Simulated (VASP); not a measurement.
Run report: MoTe$_{2}$, geometry relaxation (part 1 of 6)

The run: geometry relaxation of MoTe$_{2}$ (P2₁/m, 12 atoms in the cell). Method and program: Kohn-Sham DFT of a periodic cell, PBEsol, VASP PAW PBE potentials, recommended, no spin polarisation (VASP 6.6.1).

The structure derives from an entry of the Crystallography Open Database.

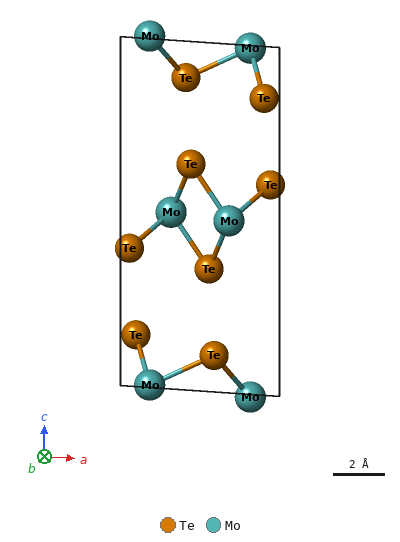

Figure 1. The input geometry (ball-and-stick view of the cell of the calculation, along the b axis). An atom can appear more than once, as a periodic image.

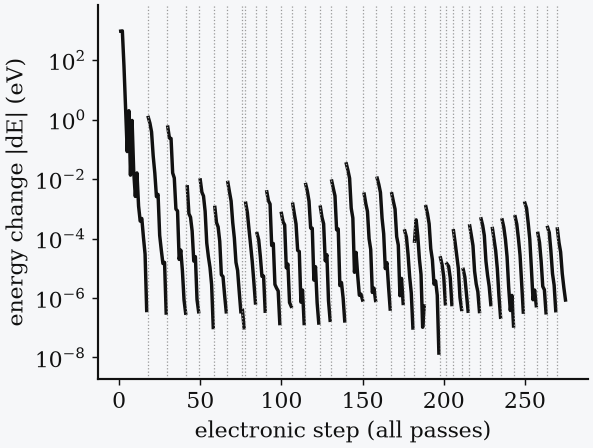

Figure 2. Convergence of the self-consistent field: energy change |dE| against the electronic step. Each stretch between dotted lines is the SCF of one geometry step of a relaxation. The 36 ionic steps take 2 to 17 electronic steps each. The density is held fixed in the first few steps, and dE rises again when its update begins.

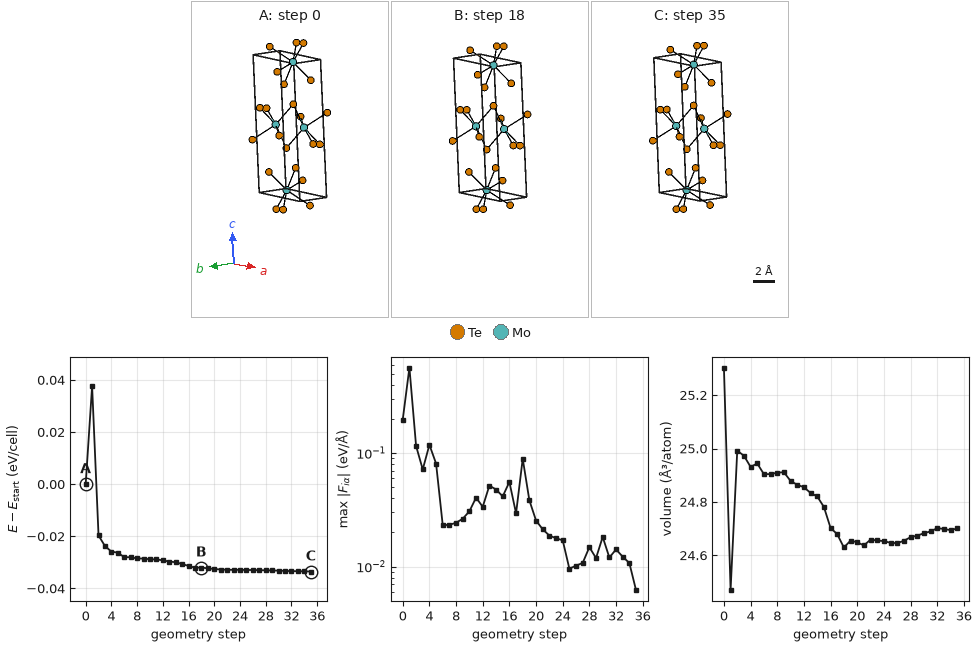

Figure 3. Frames of the relaxation (ball-and-stick view of the cell of the calculation, with bonded neighbours outside it, seen at an oblique angle) above the curves, on which the letters mark them (steps are counted from 0).

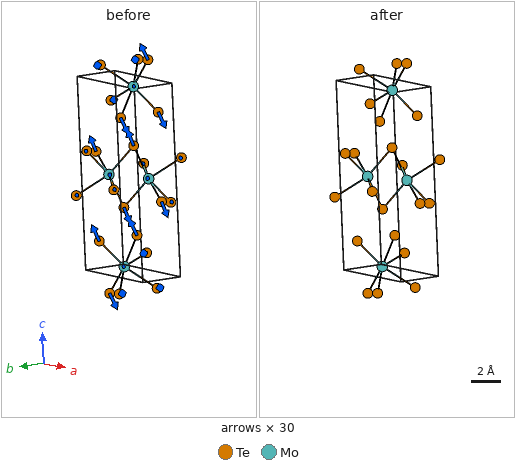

Figure 4. Before (left) and after (right) the relaxation, at one scale (ball-and-stick view of the cell of the calculation, with bonded neighbours outside it, seen at an oblique angle). The blue arrows give the displacements (without the part carried along by the change of the cell), magnified 30 times. The largest moves relative to the cell, 0.048 Å, are those of Te5 and Te6. Largest moves by element: Te 0.048 Å, Mo 0.011 Å. The volume changes by −2.4 %, with a 6.330 → 6.332 Å (0.0 %), b 3.469 → 3.456 Å (−0.4 %), c 13.860 → 13.565 Å (−2.1 %), β 93.9° → 93.2°. Among the contacts that change: Te3–Mo12 2.793 → 2.775 Å, Te3–Mo11 2.816 → 2.799 Å, Te1–Mo9 2.710 → 2.694 Å, Te7–Mo10 2.810 → 2.798 Å. The space group stays P2_1/m (No. 11). Over 35 geometry steps the energy falls by 33.5 meV per cell of the calculation. The largest force component goes from 0.2 to 0.0062 eV/Å. (Atoms are counted from 1 in the order of the input.)

These pictures come from the run below.

**INCAR**
```
  PREC = Accurate
  ENCUT = 600
  EDIFF = 1E-6
  ISMEAR = 0
  SIGMA = 0.03
  LREAL = False
  LASPH = True
  NELM = 80
  ALGO = Normal
  ISIF = 3
  LWAVE = False
  LCHARG = False
  GGA = PS
  IBRION = 2
  NSW = 90
  EDIFFG = -0.01
  KPAR = 4
```

**KPOINTS**
```
Automatic mesh
0
Gamma
  4 8 2
```

**POSCAR**
```
Te2Mo
1.0
    6.3300000000      0.0000000000      0.0000000000
    0.0000000000      3.4690000000      0.0000000000
   -0.9467947088      0.0000000000     13.8276237937
Te Mo
8 4
Direct
    0.5568000000      0.7500000000      0.3516000000
    0.4432000000      0.2500000000      0.6484000000
    0.5888000000      0.2500000000      0.1045000000
    0.4112000000      0.7500000000      0.8955000000
    0.0970000000      0.7500000000      0.1486000000
    0.9030000000      0.2500000000      0.8514000000
    0.0563000000      0.2500000000      0.3955000000
    0.9437000000      0.7500000000      0.6045000000
    0.3181000000      0.7500000000      0.5066000000
    0.6819000000      0.2500000000      0.4934000000
    0.1833000000      0.2500000000      0.0074000000
    0.8167000000      0.7500000000      0.9926000000
```

Run as:
```bash
cat potpaw_PBE.64/Te/POTCAR potpaw_PBE.64/Mo_sv/POTCAR > POTCAR
mpirun -np 4 vasp_std > vasp.out
```

**OSZICAR**
```
N       E                     dE             d eps       ncg     rms          rms(c)
DAV:   1     0.942802248415E+03    0.94280E+03   -0.57097E+04  4208   0.168E+03
DAV:   2    -0.154315963149E+02   -0.95823E+03   -0.93804E+03  4534   0.376E+02
DAV:   3    -0.789947557948E+02   -0.63563E+02   -0.61679E+02  4566   0.813E+01
DAV:   4    -0.813638054417E+02   -0.23690E+01   -0.23453E+01  4576   0.145E+01
DAV:   5    -0.814477458145E+02   -0.83940E-01   -0.83773E-01  5104   0.275E+00    0.324E+01
DAV:   6    -0.794628274971E+02    0.19849E+01   -0.12657E+01  4586   0.138E+01    0.119E+01
DAV:   7    -0.794763442603E+02   -0.13517E-01   -0.11885E+01  4538   0.106E+01    0.842E+00
DAV:   8    -0.785427862139E+02    0.93356E+00   -0.39431E+00  4444   0.664E+00    0.517E+00
DAV:   9    -0.785606850660E+02   -0.17899E-01   -0.66506E-01  4774   0.242E+00    0.267E+00
DAV:  10    -0.785580826942E+02    0.26024E-02   -0.17146E-01  4790   0.134E+00    0.183E+00
DAV:  11    -0.785420402806E+02    0.16042E-01   -0.16181E-01  4788   0.131E+00    0.108E+00
DAV:  12    -0.785408151594E+02    0.12251E-02   -0.20239E-02  4216   0.446E-01    0.842E-01
DAV:  13    -0.785404294182E+02    0.38574E-03   -0.24148E-03  4716   0.159E-01    0.603E-01
DAV:  14    -0.785399586475E+02    0.47077E-03   -0.88662E-04  4568   0.113E-01    0.396E-01
DAV:  15    -0.785398499661E+02    0.10868E-03   -0.28684E-04  4724   0.574E-02    0.224E-01
DAV:  16    -0.785398198757E+02    0.30090E-04   -0.71337E-05  4822   0.234E-02    0.148E-01
DAV:  17    -0.785398194963E+02    0.37940E-06   -0.52016E-06  3778   0.718E-03
   1 F= -.78539819E+02 E0= -.78538506E+02  d E =-.785398E+02
       N       E                     dE             d eps       ncg     rms          rms(c)
DAV:   1    -0.797172635027E+02   -0.11774E+01   -0.29634E+01  3798   0.300E+01    0.118E+01
DAV:   2    -0.789667100650E+02    0.75055E+00   -0.89510E+00  4064   0.128E+01    0.474E+00
DAV:   3    -0.785837215765E+02    0.38299E+00   -0.31880E+00  4188   0.563E+00    0.408E+00
DAV:   4    -0.785236110072E+02    0.60111E-01   -0.28594E-01  3856   0.199E+00    0.117E+00
DAV:   5    -0.785077173970E+02    0.15894E-01   -0.16116E-01  4314   0.150E+00    0.944E-01
DAV:   6    -0.785051437697E+02    0.25736E-02   -0.45276E-02  4866   0.711E-01    0.819E-01
DAV:   7    -0.785021101880E+02    0.30336E-02   -0.17883E-02  4706   0.398E-01    0.257E-01
DAV:   8    -0.785022378062E+02   -0.12762E-03   -0.24062E-03  4158   0.162E-01    0.177E-01
DAV:   9    -0.785021970245E+02    0.40782E-04   -0.24247E-04  4760   0.609E-02    0.148E-01
DAV:  10    -0.785021825661E+02    0.14458E-04   -0.52474E-05  4228   0.246E-02    0.862E-02
DAV:  11    -0.785021668047E+02    0.15761E-04   -0.45048E-05  4624   0.232E-02    0.336E-02
DAV:  12    -0.785021664926E+02    0.31210E-06   -0.22291E-06  2864   0.531E-03
   2 F= -.78502166E+02 E0= -.78501091E+02  d E =0.376530E-01
       N       E                     dE             d eps       ncg     rms          rms(c)
DAV:   1    -0.790598497637E+02   -0.55768E+00   -0.11964E+01  3798   0.192E+01    0.669E+00
DAV:   2    -0.788204467352E+02    0.23940E+00   -0.43834E+00  4144   0.890E+00    0.334E+00
DAV:   3    -0.785882952669E+02    0.23215E+00   -0.17195E+00  4218   0.390E+00    0.275E+00
DAV:   4    -0.785722118057E+02    0.16083E-01   -0.10368E-01  3842   0.115E+00    0.828E-01
DAV:   5    -0.785613685977E+02    0.10843E-01   -0.70358E-02  4348   0.106E+00    0.445E-01
DAV:   6    -0.785603892767E+02    0.97932E-03   -0.16428E-02  5096   0.415E-01    0.373E-01
DAV:   7    -0.785595430916E+02    0.84619E-03   -0.36622E-03  4608   0.183E-01    0.177E-01
DAV:   8    -0.785595232518E+02    0.19840E-04   -0.14103E-03  4506   0.114E-01    0.109E-01
DAV:   9    -0.785594824990E+02    0.40753E-04   -0.27774E-04  4740   0.584E-02    0.806E-02
DAV:  10    -0.785594742257E+02    0.82734E-05   -0.52147E-05  4162   0.261E-02    0.386E-02
DAV:  11    -0.785594733646E+02    0.86104E-06   -0.28221E-05  4228   0.146E-02    0.152E-02
DAV:  12    -0.785594730564E+02    0.30826E-06   -0.32793E-06  3294   0.597E-03
   3 F= -.78559473E+02 E0= -.78558288E+02  d E =-.196536E-01
       N       E                     dE             d eps       ncg     rms          rms(c)
DAV:   1    -0.785649599568E+02   -0.54866E-02   -0.50832E-01  3720   0.383E+00    0.376E-01
DAV:   2    -0.785642783098E+02    0.68165E-03   -0.23945E-02  4114   0.735E-01    0.180E-01
DAV:   3    -0.785637582447E+02    0.52007E-03   -0.25391E-03  4858   0.193E-01    0.123E-01
DAV:   4    -0.785635800584E+02    0.17819E-03   -0.10739E-03  4662   0.124E-01    0.596E-02
DAV:   5    -0.785635626159E+02    0.17443E-04   -0.48292E-04  4854   0.793E-02    0.512E-02
DAV:   6    -0.785635380420E+02    0.24574E-04   -0.12459E-04  4776   0.371E-02    0.245E-02
DAV:   7    -0.785635389298E+02   -0.88781E-06   -0.24207E-05  4222   0.153E-02    0.122E-02
DAV:   8    -0.785635385860E+02    0.34383E-06   -0.35414E-06  3170   0.709E-03
   4 F= -.78563539E+02 E0= -.78562396E+02  d E =-.406553E-02
       N       E                     dE             d eps       ncg     rms          rms(c)
DAV:   1    -0.785728723060E+02   -0.93334E-02   -0.24741E+00  3720   0.845E+00    0.836E-01
DAV:   2    -0.785692637505E+02    0.36086E-02   -0.11636E-01  4042   0.162E+00    0.402E-01
DAV:   3    -0.785665854808E+02    0.26783E-02   -0.10743E-02  4878   0.397E-01    0.264E-01
DAV:   4    -0.785657648676E+02    0.82061E-03   -0.33779E-03  4506   0.230E-01    0.129E-01
DAV:   5    -0.785656945603E+02    0.70307E-04   -0.66450E-04  4868   0.979E-02    0.805E-02
DAV:   6    -0.785656698743E+02    0.24686E-04   -0.37491E-04  4846   0.659E-02    0.521E-02
DAV:   7    -0.785656592477E+02    0.10627E-04   -0.14569E-04  4698   0.406E-02    0.248E-02
DAV:   8    -0.785656564682E+02    0.27794E-05   -0.28226E-05  4480   0.183E-02    0.247E-02
DAV:   9    -0.785656563666E+02    0.10165E-06   -0.33572E-06  3216   0.651E-03
   5 F= -.78565656E+02 E0= -.78564705E+02  d E =-.618331E-02
       N       E                     dE             d eps       ncg     rms          rms(c)
DAV:   1    -0.785667730618E+02   -0.11166E-02   -0.22657E-01  3720   0.256E+00    0.254E-01
DAV:   2    -0.785664288943E+02    0.34417E-03   -0.10791E-02  4040   0.497E-01    0.122E-01
DAV:   3    -0.785661838810E+02    0.24501E-03   -0.10639E-03  4902   0.124E-01    0.830E-02
DAV:   4    -0.785661034560E+02    0.80425E-04   -0.33287E-04  4584   0.722E-02    0.371E-02
DAV:   5    -0.785660974335E+02    0.60225E-05   -0.94745E-05  4858   0.359E-02    0.267E-02
DAV:   6    -0.785660921572E+02    0.52763E-05   -0.38492E-05  4810   0.210E-02    0.160E-02
DAV:   7    -0.785660909148E+02    0.12424E-05   -0.11255E-05  4182   0.112E-02    0.702E-03
DAV:   8    -0.785660905722E+02    0.34255E-06   -0.18151E-06  2446   0.523E-03
   6 F= -.78566091E+02 E0= -.78565114E+02  d E =-.661752E-02
       N       E                     dE             d eps       ncg     rms          rms(c)
DAV:   1    -0.785737735356E+02   -0.76826E-02   -0.51728E-01  3720   0.363E+00    0.584E-01
DAV:   2    -0.785701066430E+02    0.36669E-02   -0.45759E-02  4262   0.957E-01    0.396E-01
DAV:   3    -0.785682806634E+02    0.18260E-02   -0.90387E-03  4418   0.326E-01    0.178E-01
DAV:   4    -0.785679377425E+02    0.34292E-03   -0.18534E-03  4800   0.161E-01    0.852E-02
DAV:   5    -0.785678340461E+02    0.10370E-03   -0.97157E-04  4766   0.114E-01    0.734E-02
DAV:   6    -0.785678182939E+02    0.15752E-04   -0.22295E-04  4788   0.521E-02    0.541E-02
DAV:   7    -0.785678098368E+02    0.84571E-05   -0.68040E-05  4644   0.271E-02    0.217E-02
DAV:   8    -0.785678114763E+02   -0.16395E-05   -0.13306E-05  3966   0.124E-02    0.189E-02
DAV:   9    -0.785678111317E+02    0.34459E-06   -0.26658E-06  2632   0.660E-03
   7 F= -.78567811E+02 E0= -.78566951E+02  d E =-.172056E-02
       N       E                     dE             d eps       ncg     rms          rms(c)
DAV:   1    -0.785678110889E+02    0.38745E-06   -0.90324E-06  3618   0.152E-02    0.715E-03
DAV:   2    -0.785678109891E+02    0.99761E-07   -0.66393E-07  2082   0.375E-03
   8 F= -.78567811E+02 E0= -.78566952E+02  d E =-.172042E-02
       N       E                     dE             d eps       ncg     rms          rms(c)
DAV:   1    -0.785693632007E+02   -0.15521E-02   -0.11719E-01  3720   0.169E+00    0.322E-01
DAV:   2    -0.785686079818E+02    0.75522E-03   -0.53404E-03  4092   0.325E-01    0.147E-01
DAV:   3    -0.785683968917E+02    0.21109E-03   -0.45474E-04  4704   0.937E-02    0.592E-02
DAV:   4    -0.785683344764E+02    0.62415E-04   -0.32735E-04  4688   0.690E-02    0.538E-02
DAV:   5    -0.785683171749E+02    0.17301E-04   -0.15610E-04  4746   0.435E-02    0.192E-02
DAV:   6    -0.785683136441E+02    0.35308E-05   -0.30379E-05  4470   0.186E-02    0.106E-02
DAV:   7    -0.785683129636E+02    0.68055E-06   -0.33623E-06  3376   0.634E-03
   9 F= -.78568313E+02 E0= -.78567455E+02  d E =-.501974E-03
       N       E                     dE             d eps       ncg     rms          rms(c)
DAV:   1    -0.785684600773E+02   -0.14643E-03   -0.13976E-02  3720   0.585E-01    0.111E-01
DAV:   2    -0.785683698536E+02    0.90224E-04   -0.63681E-04  4100   0.112E-01    0.505E-02
DAV:   3    -0.785683444703E+02    0.25383E-04   -0.61949E-05  4704   0.343E-02    0.216E-02
DAV:   4    -0.785683390924E+02    0.53779E-05   -0.63195E-05  4748   0.292E-02    0.215E-02
DAV:   5    -0.785683336286E+02    0.54638E-05   -0.31131E-05  4730   0.197E-02    0.715E-03
DAV:   6    -0.785683332691E+02    0.35946E-06   -0.41529E-06  3308   0.682E-03
  10 F= -.78568333E+02 E0= -.78567472E+02  d E =-.522280E-03
       N       E                     dE             d eps       ncg     rms          rms(c)
DAV:   1    -0.785720551070E+02   -0.37215E-02   -0.10043E-01  3768   0.158E+00    0.459E-01
DAV:   2    -0.785701944569E+02    0.18607E-02   -0.27711E-02  4260   0.671E-01    0.348E-01
DAV:   3    -0.785687521926E+02    0.14423E-02   -0.65957E-03  4160   0.260E-01    0.118E-01
DAV:   4    -0.785686936404E+02    0.58552E-04   -0.10445E-03  4706   0.102E-01    0.614E-02
DAV:   5    -0.785686257186E+02    0.67922E-04   -0.43633E-04  4642   0.791E-02    0.530E-02
DAV:   6    -0.785686228699E+02    0.28487E-05   -0.10576E-04  4702   0.362E-02    0.440E-02
DAV:   7    -0.785686207160E+02    0.21539E-05   -0.26507E-05  4248   0.161E-02    0.188E-02
DAV:   8    -0.785686224386E+02   -0.17226E-05   -0.71413E-06  3926   0.868E-03    0.139E-02
DAV:   9    -0.785686223006E+02    0.13802E-06   -0.90725E-07  2304   0.403E-03
  11 F= -.78568622E+02 E0= -.78567727E+02  d E =-.289031E-03
       N       E                     dE             d eps       ncg     rms          rms(c)
DAV:   1    -0.785693234542E+02   -0.70102E-03   -0.19702E-02  3768   0.701E-01    0.202E-01
DAV:   2    -0.785689589889E+02    0.36447E-03   -0.55081E-03  4260   0.299E-01    0.157E-01
DAV:   3    -0.785686721859E+02    0.28680E-03   -0.13176E-03  4206   0.116E-01    0.506E-02
DAV:   4    -0.785686617935E+02    0.10392E-04   -0.22477E-04  4700   0.477E-02    0.285E-02
DAV:   5    -0.785686479946E+02    0.13799E-04   -0.95735E-05  4648   0.366E-02    0.236E-02
DAV:   6    -0.785686472925E+02    0.70214E-06   -0.21137E-05  4226   0.165E-02    0.205E-02
DAV:   7    -0.785686478195E+02   -0.52700E-06   -0.43853E-06  3454   0.678E-03
  12 F= -.78568648E+02 E0= -.78567740E+02  d E =-.314550E-03
       N       E                     dE             d eps       ncg     rms          rms(c)
DAV:   1    -0.785700772379E+02   -0.14299E-02   -0.66173E-02  3720   0.119E+00    0.269E-01
DAV:   2    -0.785694224479E+02    0.65479E-03   -0.70445E-03  4274   0.343E-01    0.197E-01
DAV:   3    -0.785691135915E+02    0.30886E-03   -0.13098E-03  4450   0.129E-01    0.606E-02
DAV:   4    -0.785690736487E+02    0.39943E-04   -0.50141E-04  4856   0.844E-02    0.560E-02
DAV:   5    -0.785690370515E+02    0.36597E-04   -0.24944E-04  4782   0.561E-02    0.417E-02
DAV:   6    -0.785690377768E+02   -0.72531E-06   -0.20854E-05  3722   0.150E-02    0.280E-02
DAV:   7    -0.785690359240E+02    0.18528E-05   -0.10396E-05  3896   0.103E-02    0.139E-02
DAV:   8    -0.785690357858E+02    0.13823E-06   -0.18892E-06  2476   0.500E-03
  13 F= -.78569036E+02 E0= -.78568103E+02  d E =-.387966E-03
       N       E                     dE             d eps       ncg     rms          rms(c)
DAV:   1    -0.785755831834E+02   -0.65473E-02   -0.39173E-01  3720   0.289E+00    0.655E-01
DAV:   2    -0.785717245035E+02    0.38587E-02   -0.41328E-02  4250   0.829E-01    0.470E-01
DAV:   3    -0.785699350623E+02    0.17894E-02   -0.75897E-03  4474   0.310E-01    0.147E-01
DAV:   4    -0.785697102770E+02    0.22479E-03   -0.32613E-03  4840   0.205E-01    0.134E-01
DAV:   5    -0.785694886455E+02    0.22163E-03   -0.14976E-03  4790   0.136E-01    0.981E-02
DAV:   6    -0.785694926543E+02   -0.40088E-05   -0.12902E-04  4202   0.376E-02    0.673E-02
DAV:   7    -0.785694814268E+02    0.11227E-04   -0.58679E-05  4482   0.242E-02    0.333E-02
DAV:   8    -0.785694807359E+02    0.69094E-06   -0.12924E-05  4346   0.116E-02    0.241E-02
DAV:   9    -0.785694808798E+02   -0.14387E-06   -0.13217E-06  2392   0.431E-03
  14 F= -.78569481E+02 E0= -.78568580E+02  d E =-.833060E-03
       N       E                     dE             d eps       ncg     rms          rms(c)
```

Timing: the PBEsol cell relaxation behind this (12 atoms in its input) took 67 min of wall time on 4 MPI ranks of Intel Xeon Platinum 8488C (Sapphire Rapids). The host was shared with other jobs, which can slow a run.
